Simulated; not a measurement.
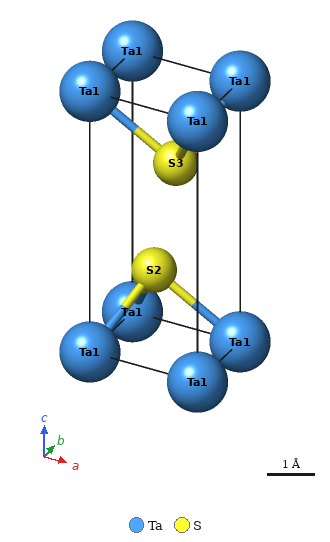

**Figure 1.** The structure (ball-and-stick view of the cell of the calculation, seen slightly off an axis; atoms are numbered from 1 in the order of the input). Near neighbours in the crystal (not all of them lie inside the picture): Ta has 6 S at 2.43 Å; S has 3 Ta at 2.43 Å.

## Two runs on TaS₂

System: TaS₂ (3 atoms in the cell).
Method of run A: DFT PBEsol+U, spin-orbit coupling, plane waves, PAW, Ueff = 7 eV on Ta atom 1 d.

The structure derives from an entry of the Crystallography Open Database. Text and figures count atoms from 1; the logs count them from 0 in places.

### Input, run A
```yaml
crystal:
  lattice:
    - [3.3500014, 0.0, 0.0]
    - [-1.6750007, 2.90118631, 0.0]
    - [0.0, 0.0, 5.85999874]
  atoms:
    - { symbol: Ta, position: [0.0, 0.0, 0.0], spin: 1.0, spin_axis: [1.0, 0.0, 0.0] }
    - { symbol: S, position: [0.3333333333, 0.6666666667, 0.25] }
    - { symbol: S, position: [0.6666666667, 0.3333333333, 0.75] }
basis:
  ecutwfc: 420
  ecutrho_ratio: 4
kpoints:
  mp_grid: { grid: [7, 7, 3] }
hamiltonian:
  xc: pbesol
  hubbard:
    sites:
      - { site: 0, l: d, u_eff: 7.0, starting_ns: [{ occupation_matrix: s0 }] }
    occupation_matrices:
      s0:
        spinor_matrix:
          - [[0.02, 0.0], [0.0, 0.0], [0.0, 0.0], [0.0, 0.0], [0.0, 0.0], [0.0, 0.0], [0.0, 0.0], [0.0, 0.0], [0.0, 0.0], [0.0, 0.0]]
          - [[0.0, 0.0], [0.02, 0.0], [0.0, 0.0], [0.0, 0.0], [0.0, 0.0], [0.0, 0.0], [0.0, 0.0], [0.0, 0.0], [0.0, 0.0], [0.0, 0.0]]
          - [[0.0, 0.0], [0.0, 0.0], [0.495, 0.0], [0.0, 0.0], [0.0, 0.0], [0.0, 0.0], [0.0, 0.0], [0.475, 0.0], [0.0, 0.0], [0.0, 0.0]]
          - [[0.0, 0.0], [0.0, 0.0], [0.0, 0.0], [0.02, 0.0], [0.0, 0.0], [0.0, 0.0], [0.0, 0.0], [0.0, 0.0], [0.0, 0.0], [0.0, 0.0]]
          - [[0.0, 0.0], [0.0, 0.0], [0.0, 0.0], [0.0, 0.0], [0.02, 0.0], [0.0, 0.0], [0.0, 0.0], [0.0, 0.0], [0.0, 0.0], [0.0, 0.0]]
          - [[0.0, 0.0], [0.0, 0.0], [0.0, 0.0], [0.0, 0.0], [0.0, 0.0], [0.02, 0.0], [0.0, 0.0], [0.0, 0.0], [0.0, 0.0], [0.0, 0.0]]
          - [[0.0, 0.0], [0.0, 0.0], [0.0, 0.0], [0.0, 0.0], [0.0, 0.0], [0.0, 0.0], [0.02, 0.0], [0.0, 0.0], [0.0, 0.0], [0.0, 0.0]]
          - [[0.0, 0.0], [0.0, 0.0], [0.475, 0.0], [0.0, 0.0], [0.0, 0.0], [0.0, 0.0], [0.0, 0.0], [0.495, 0.0], [0.0, 0.0], [0.0, 0.0]]
          - [[0.0, 0.0], [0.0, 0.0], [0.0, 0.0], [0.0, 0.0], [0.0, 0.0], [0.0, 0.0], [0.0, 0.0], [0.0, 0.0], [0.02, 0.0], [0.0, 0.0]]
          - [[0.0, 0.0], [0.0, 0.0], [0.0, 0.0], [0.0, 0.0], [0.0, 0.0], [0.0, 0.0], [0.0, 0.0], [0.0, 0.0], [0.0, 0.0], [0.02, 0.0]]
    ns_hold: { iters: 5 }
scf:
  occupations: { method: gaussian, width: 0.05 }
  lower_state_search: "off"
  max_iter: 150
output:
  forces: true
  stress: true
  eigenvalues: true
  populations: true
  hubbard: { sites: [{ site: 0, l: d }] }
magnetization:
  noncollinear: true
  spin_orbit: true
```

Command:
```bash
dft run input.yaml --threads 4 --pin off --max-ram 6144MiB --backend cpu --events-out ev --progress --plain --runs-dir out
```

Hardware: 4 threads of Intel Xeon (Emerald Rapids), 16 GiB of memory available, shared host.

### Output, shortened to warnings, some set-up lines, iterations and results (run A)
```
Warning: output.stress: scf.convergence.dr2_threshold = 1e-7 eV (the SCF's general default) is looser than the 3e-10 eV advised for a printed stress (1e-10 eV for each atom of the cell: 3). What an SCF threshold leaves in a stress goes as its square root, and in the free energy as the threshold itself, and one threshold admits the most on a small cell: of the crystals measured, under no hybrid …
WARN: hamiltonian.hubbard: on 1 of 1 specified blocks the occupation matrix of this SCF's result fails the test of the specified filling. At site 0 (sites count from 0 in the list of atoms of the cell that this SCF solves) the least filled combination of the orbitals specified full has occupation 0.506, and the fullest combination of the orbitals specified empty has occupation 0.821; the filling …
Basis set: ecut = 420 eV, 1135 PW (Γ), exchange–correlation on 48×48×80 points (8 copies of the dense FFT grid, shifted against one another)
Symmetry: 4 space group operations
k-points: 44 of 147
Initial density: superposition of atomic densities (chi_scale 0.1, normalization cell, long waves kept (reshape's long-wave potential 0.04 eV rms))
[...]
SCF iter   1: F=—  HF=-11591.390082 eV  |F-HF|=—  |Δ(HF+E_count)|=         —  Δρ=6.49e-2  dr2=2.81e0  dr2_m=1.96e-1  ethr=3.10e-3  |M|=8.28e-1 ∫|m|=9.24e-1 μB  |m|>n=0.0e0 …
SCF iter   2: F=—  HF=-11590.900220 eV  |F-HF|=—  |Δ(HF+E_count)|=   4.90e-1  Δρ=4.60e-2  dr2=1.32e0  dr2_m=9.85e-2  ethr=3.10e-3  |M|=8.18e-1 ∫|m|=9.38e-1 μB  |m|>n=0.0e0 …
SCF iter   3: F=—  HF=-11590.516660 eV  |F-HF|=—  |Δ(HF+E_count)|=   3.84e-1  Δρ=1.92e-2  dr2=1.46e-1  dr2_m=4.83e-2  ethr=3.10e-3  |M|=7.34e-1 ∫|m|=9.16e-1 μB  |m|>n=0.0e0 …
SCF iter   4: F=—  HF=-11590.516472 eV  |F-HF|=—  |Δ(HF+E_count)|=   1.88e-4  Δρ=1.39e-2  dr2=2.72e-2  dr2_m=2.54e-2  ethr=5.82e-4  |M|=7.61e-1 ∫|m|=9.37e-1 μB  |m|>n=0.0e0 …
SCF iter   5: F=—  HF=-11590.530552 eV  |F-HF|=—  |Δ(HF+E_count)|=   1.41e-2  Δρ=2.77e-3  dr2=6.36e-3  dr2_m=4.48e-4  ethr=1.09e-4  |M|=7.83e-1 ∫|m|=9.78e-1 μB  |m|>n=0.0e0 …
[... 39 lines ...]
SCF iter  45: F=—  HF=-11593.953921 eV  |F-HF|=—  |Δ(HF+E_count)|=   1.68e-5  Δρ=2.17e-5  dr2=4.56e-7  dr2_m=2.43e-8  ethr=2.94e-9  |M|=9.78e-1 ∫|m|=1.12e0 μB  |m|>n=0.0e0 …
SCF iter  46: F=—  HF=-11593.953922 eV  |F-HF|=—  |Δ(HF+E_count)|=   3.83e-7  Δρ=5.94e-6  dr2=2.94e-8  dr2_m=2.27e-9  ethr=4.00e-10  |M|=9.78e-1 ∫|m|=1.12e0 μB  |m|>n=0.0e0 …
SCF iter  47: F=-11593.953922 eV  HF=-11593.953922 eV  |F-HF|=1.78e-10  |Δ(HF+E_count)|=   9.62e-8  Δρ=1.77e-6  dr2=1.17e-9  dr2_m=4.07e-10  ethr=1.18e-10  |M|=9.78e-1 …
SCF iter  48: F=-11593.953922 eV  HF=-11593.953922 eV  |F-HF|=1.71e-10  |Δ(HF+E_count)|=    0.00e0  Δρ=1.77e-6  dr2=1.17e-9  dr2_m=4.08e-10  ethr=4.67e-12  |M|=9.78e-1 …
SCF 1 converged in 48 iterations: F = -11593.953922 eV  dr2 = 1.17e-9
SCF converged after 48 iterations
Stability not told: the SCF's own minimisation came to no verdict on its close; the lowest value that the minimisation read is 2.0e-2 (residual 1.2e-3): no lower mode is shown, and none is ruled out
Magnetization: |M| = 0.9782 μB,  M = (+0.9782, -0.0000, -0.0000) μB
Absolute magnetization: 1.1237 μB (∫|m|, with the PAW one-centre terms)
Moment direction: turned by 0.4212 rad
  site 0: m = (+0.5730, -0.0000, +0.0000) μB, |m| = 0.5730 μB  (R = 1.00 Å)
  site 1: m = (-0.0115, -0.0000, -0.0000) μB, |m| = 0.0115 μB  (R = 1.00 Å)
  site 2: m = (-0.0115, -0.0000, +0.0000) μB, |m| = 0.0115 μB  (R = 1.00 Å)
Free energy (F): -11593.953922 eV
Harris-Foulkes:  -11593.953922 eV  (|F-HF|=1.71e-10)
Internal energy: -11593.953922 eV  (E = F + TS)
E sigma→0 (E₀):  -11593.953922 eV
Fermi energy:    10.787366 eV
--- Per-component energies (eV) ---
  E_band       = -191.447630
  E_kinetic    = 586.930615
  E_local      = -1418.321125  (includes V_loc(G=0)·N_el)
  E_nonlocal   = 71.224340
  E_hartree    = 537.525371
  E_xc         = -411.608381
  E_vxc        = -381.753496  (∫ρ·V_xc dr)
  E_hubbard    = 6.348307  (on-site DFT+U / exact-exchange correction)
  E_vhub       = 0.249521  (the Hubbard potential's part of the band-sum identity)
  E_paw        = -9460.185731  (= ΣΔE_a)
  E_vpaw       = -124.828394  (= ΣTr[D̂ρ^β])
  E_aug_tail   = 0.000125  (compensation charges beyond the density's cutoff)
  E_ewald      = -1506.209906
  E_core_change = 0.342462  (= ΣΔE_core)
  E_smearing   = -0.000000  (= −TS)
  E_closure    = 0.000000  (closes the sum)
  Σ components = -11593.953922   (vs F -11593.953922, Δ=0.00e0)
--- Hubbard shell moments (per corrected site; Tr N, ν in electrons; μ in μ_B) ---
  shell 0: Tr N=3.5563  μ_S=(+0.9891, -0.0000, +0.0000)  μ_L=(-0.6137, +0.0000, +0.0000)  μ=(+0.3754, -0.0000, +0.0000)  ν=0.1147 along (+1.000, +0.000, +0.000)
--- Specified on-site occupations, and those of the state reported ---
  electrons in the specified blocks: 1.1500 specified, 3.5563 found
  site 0 (l=d): largest change of an orbital's occupation 0.8305; electrons 1.1500 specified, 3.5563 found; spectral distance 0.8975
--- Forces (eV/Å), atoms counted from 1 ---
  atom   1  Ta    -0.00000000    -0.00000000     0.00000000
  atom   2  S     -0.00000000     0.03796947     1.27399588
  atom   3  S      0.00000000    -0.03796947    -1.27399588
  max |Σ_I F_I| component: 2.08e-17 eV/Å
--- Stress (GPa, compression-positive) ---
       20.368382       0.000000      -0.000000
        0.000000      19.070401       0.316931
       -0.000000       0.316945      11.356259
  P = ⅓ Tr σ = 16.9317 GPa (169.317 kbar)
Occupation matrices written to [file]
--- Löwdin populations: 3 sites ---
[...]
```

For run B the input was changed thus:
```diff
-          - [[0.0, 0.0], [0.0, 0.0], [0.495, 0.0], [0.0, 0.0], [0.0, 0.0], [0.0, 0.0], [0.0, 0.0], [0.475, 0.0], [0.0, 0.0], [0.0, 0.0]]
+          - [[0.0, 0.0], [0.0, 0.0], [0.37706, 0.0], [0.0, 0.0], [0.20521, 0.0], [0.0, 0.0], [0.0, 0.0], [0.35706, 0.0], [0.0, 0.0], [0.20521, 0.0]]
-          - [[0.0, 0.0], [0.0, 0.0], [0.0, 0.0], [0.0, 0.0], [0.02, 0.0], [0.0, 0.0], [0.0, 0.0], [0.0, 0.0], [0.0, 0.0], [0.0, 0.0]]
+          - [[0.0, 0.0], [0.0, 0.0], [0.20521, 0.0], [0.0, 0.0], [0.13794, 0.0], [0.0, 0.0], [0.0, 0.0], [0.20521, 0.0], [0.0, 0.0], [0.11794, 0.0]]
-          - [[0.0, 0.0], [0.0, 0.0], [0.475, 0.0], [0.0, 0.0], [0.0, 0.0], [0.0, 0.0], [0.0, 0.0], [0.495, 0.0], [0.0, 0.0], [0.0, 0.0]]
+          - [[0.0, 0.0], [0.0, 0.0], [0.35706, 0.0], [0.0, 0.0], [0.20521, 0.0], [0.0, 0.0], [0.0, 0.0], [0.37706, 0.0], [0.0, 0.0], [0.20521, 0.0]]
-          - [[0.0, 0.0], [0.0, 0.0], [0.0, 0.0], [0.0, 0.0], [0.0, 0.0], [0.0, 0.0], [0.0, 0.0], [0.0, 0.0], [0.0, 0.0], [0.02, 0.0]]
-    ns_hold: { iters: 5 }
+          - [[0.0, 0.0], [0.0, 0.0], [0.20521, 0.0], [0.0, 0.0], [0.11794, 0.0], [0.0, 0.0], [0.0, 0.0], [0.20521, 0.0], [0.0, 0.0], [0.13794, 0.0]]
+    ns_hold: until_converged
```

How does run B compare with run A?

Run B ends 0.6 meV per atom lower: the change has altered the solution reached or how tightly it is converged. The gap on the mesh goes from 1.02 to 0.82 eV. The irreducible k-points go from 44 to 74. On the same kind of shared host run B took about 3.2 times as long.

### Output, shortened to warnings, some set-up lines, iterations and results (run B)
```
Warning: crystal.symmetry: narrowed to the stabiliser of the occupation matrices — unitary ops 4 → 2; lowered by the specified shell (site 0, l: d); largest admitted image defect 2.2e-16, smallest excluded 4.1e-1 — at a splitting's scale: the group the occupation matrices' own texture admits
Warning: output.stress: scf.convergence.dr2_threshold = 1e-7 eV (the SCF's general default) is looser than the 3e-10 eV advised for a printed stress (1e-10 eV for each atom of the cell: 3). What an SCF threshold leaves in a stress goes as its square root, and in the free energy as the threshold itself, and one threshold admits the most on a small cell: of the crystals measured, under no hybrid …
WARN: hamiltonian.hubbard: on 1 of 1 specified blocks the occupation matrix of this SCF's result fails the test of the specified filling. At site 0 (sites count from 0 in the list of atoms of the cell that this SCF solves) the least filled combination of the orbitals specified full has occupation 0.494, and the fullest combination of the orbitals specified empty has occupation 0.804; the filling …
Basis set: ecut = 420 eV, 1135 PW (Γ), exchange–correlation on 48×48×80 points (8 copies of the dense FFT grid, shifted against one another)
Symmetry: 2 space group operations
k-points: 74 of 147
Initial density: superposition of atomic densities (chi_scale 0.1, normalization cell, long waves kept (reshape's long-wave potential 0.04 eV rms))
[...]
SCF iter   1: F=—  HF=-11591.526285 eV  |F-HF|=—  |Δ(HF+E_count)|=         —  Δρ=6.61e-2  dr2=2.91e0  dr2_m=2.07e-1  ethr=3.10e-3  |M|=8.39e-1 ∫|m|=9.01e-1 μB  |m|>n=0.0e0 …
SCF iter   2: F=—  HF=-11590.724820 eV  |F-HF|=—  |Δ(HF+E_count)|=   8.01e-1  Δρ=3.47e-2  dr2=5.62e-1  dr2_m=1.01e-1  ethr=3.10e-3  |M|=8.37e-1 ∫|m|=9.28e-1 μB  |m|>n=0.0e0 …
SCF iter   3: F=—  HF=-11590.643676 eV  |F-HF|=—  |Δ(HF+E_count)|=   8.11e-2  Δρ=1.98e-2  dr2=2.29e-1  dr2_m=5.03e-2  ethr=2.25e-3  |M|=8.31e-1 ∫|m|=9.45e-1 μB  |m|>n=0.0e0 …
SCF iter   4: F=—  HF=-11590.623448 eV  |F-HF|=—  |Δ(HF+E_count)|=   2.02e-2  Δρ=1.43e-2  dr2=1.89e-2  dr2_m=2.69e-2  ethr=9.17e-4  |M|=8.41e-1 ∫|m|=9.56e-1 μB  |m|>n=0.0e0 …
SCF iter   5: F=—  HF=-11590.630355 eV  |F-HF|=—  |Δ(HF+E_count)|=   6.91e-3  Δρ=1.03e-2  dr2=5.54e-3  dr2_m=1.40e-2  ethr=7.57e-5  |M|=8.43e-1 ∫|m|=9.67e-1 μB  |m|>n=0.0e0 …
[... 58 lines ...]
SCF iter  64: F=—  HF=-11593.955678 eV  |F-HF|=—  |Δ(HF+E_count)|=   7.90e-7  Δρ=3.65e-6  dr2=2.24e-9  dr2_m=3.23e-9  ethr=2.15e-11  |M|=9.91e-1 ∫|m|=1.12e0 μB  |m|>n=0.0e0 …
SCF iter  65: F=—  HF=-11593.955679 eV  |F-HF|=—  |Δ(HF+E_count)|=   3.05e-7  Δρ=2.15e-6  dr2=5.40e-10  dr2_m=1.04e-9  ethr=8.94e-12  |M|=9.91e-1 ∫|m|=1.12e0 μB  |m|>n=0.0e0 …
SCF iter  66: F=-11593.955679 eV  HF=-11593.955679 eV  |F-HF|=6.18e-10  |Δ(HF+E_count)|=   1.26e-7  Δρ=1.38e-6  dr2=2.36e-10  dr2_m=3.72e-10  ethr=2.16e-12  |M|=9.91e-1 …
SCF iter  67: F=-11593.955679 eV  HF=-11593.955679 eV  |F-HF|=6.26e-10  |Δ(HF+E_count)|=  3.64e-12  Δρ=1.38e-6  dr2=2.36e-10  dr2_m=3.72e-10  ethr=1.00e-12  |M|=9.91e-1 …
SCF 1 converged in 67 iterations: F = -11593.955679 eV  dr2 = 2.36e-10
SCF converged after 67 iterations
Stability not told: the SCF's own minimisation came to no verdict on its close; the lowest value that the minimisation read is 9.4e-3 (residual 3.6e-3): no lower mode is shown, and none is ruled out
Magnetization: |M| = 0.9908 μB,  M = (+0.8177, +0.4745, +0.2967) μB
Absolute magnetization: 1.1212 μB (∫|m|, with the PAW one-centre terms)
Moment direction: turned by 0.8124 rad
  site 0: m = (+0.4782, +0.2774, +0.1729) μB, |m| = 0.5792 μB  (R = 1.00 Å)
  site 1: m = (-0.0087, -0.0050, -0.0018) μB, |m| = 0.0102 μB  (R = 1.00 Å)
  site 2: m = (-0.0087, -0.0050, -0.0018) μB, |m| = 0.0102 μB  (R = 1.00 Å)
Free energy (F): -11593.955679 eV
Harris-Foulkes:  -11593.955679 eV  (|F-HF|=6.26e-10)
Internal energy: -11593.955679 eV  (E = F + TS)
E sigma→0 (E₀):  -11593.955679 eV
Fermi energy:    10.865095 eV
--- Per-component energies (eV) ---
  E_band       = -191.456848
  E_kinetic    = 586.958744
  E_local      = -1418.326852  (includes V_loc(G=0)·N_el)
  E_nonlocal   = 71.221751
  E_hartree    = 537.516540
  E_xc         = -411.609918
  E_vxc        = -381.755362  (∫ρ·V_xc dr)
  E_hubbard    = 6.336552  (on-site DFT+U / exact-exchange correction)
  E_vhub       = 0.236621  (the Hubbard potential's part of the band-sum identity)
  E_paw        = -9460.185175  (= ΣΔE_a)
  E_vpaw       = -124.824871  (= ΣTr[D̂ρ^β])
  E_aug_tail   = 0.000125  (compensation charges beyond the density's cutoff)
  E_ewald      = -1506.209906
  E_core_change = 0.342462  (= ΣΔE_core)
  E_smearing   = -0.000000  (= −TS)
  E_closure    = -0.000000  (closes the sum)
  Σ components = -11593.955679   (vs F -11593.955679, Δ=0.00e0)
--- Hubbard shell moments (per corrected site; Tr N, ν in electrons; μ in μ_B) ---
  shell 0: Tr N=3.5533  μ_S=(+0.8240, +0.4781, +0.2943)  μ_L=(-0.5228, -0.3030, -0.2303)  μ=(+0.3012, +0.1751, +0.0640)  ν=0.0718 along (+0.824, +0.478, +0.303)
--- Specified on-site occupations, and those of the state reported ---
  electrons in the specified blocks: 1.1500 specified, 3.5533 found
  site 0 (l=d): largest change of an orbital's occupation 0.8197; electrons 1.1500 specified, 3.5533 found; spectral distance 0.8969
--- Forces (eV/Å), atoms counted from 1 ---
  atom   1  Ta     0.00000000     0.00000000     0.00000000
  atom   2  S      0.04942008     0.02838081     1.28726920
  atom   3  S     -0.04942008    -0.02838081    -1.28726920
  max |Σ_I F_I| component: 0.00e0 eV/Å
--- Stress (GPa, compression-positive) ---
       20.054108       0.493086       0.407309
        0.493178      19.491324       0.233874
        0.407325       0.233854      11.482937
  P = ⅓ Tr σ = 17.0095 GPa (170.095 kbar)
Occupation matrices written to [file]
--- Löwdin populations: 3 sites ---
[...]
```

### The two runs side by side

| quantity | run A | run B |
| --- | --- | --- |
| outcome | converged | converged |
| free energy per atom (eV) | −3864.6513 | −3864.6519 |
| gap on the mesh (eV) | 1.02 | 0.82 |
| net moment of the cell (μB) | 0.98 | 0.99 |
| absolute moment of the cell (μB) | 1.12 | 1.12 |
| pressure (GPa) | 16.93 | 17.01 |
| largest force (eV/Å) | 1.275 | 1.289 |
| SCF iterations | 48 | – |
| irreducible k-points | 44 | 74 |
| plane waves at Γ | 1135 | 1135 |
| wall time (shared host) | 34 s | 1.8 min |

For run A: Warnings: the typed occupations were not kept; the SCF threshold is looser than advised for the printed stress. The cell is under a pressure of 16.9 GPa at this level, so it is not at its volume of zero pressure. For run B: Warnings: the typed occupations were not kept; the SCF threshold is looser than advised for the printed stress; the occupation matrices lower the symmetry. The cell is under a pressure of 17.0 GPa at this level, so it is not at its volume of zero pressure.
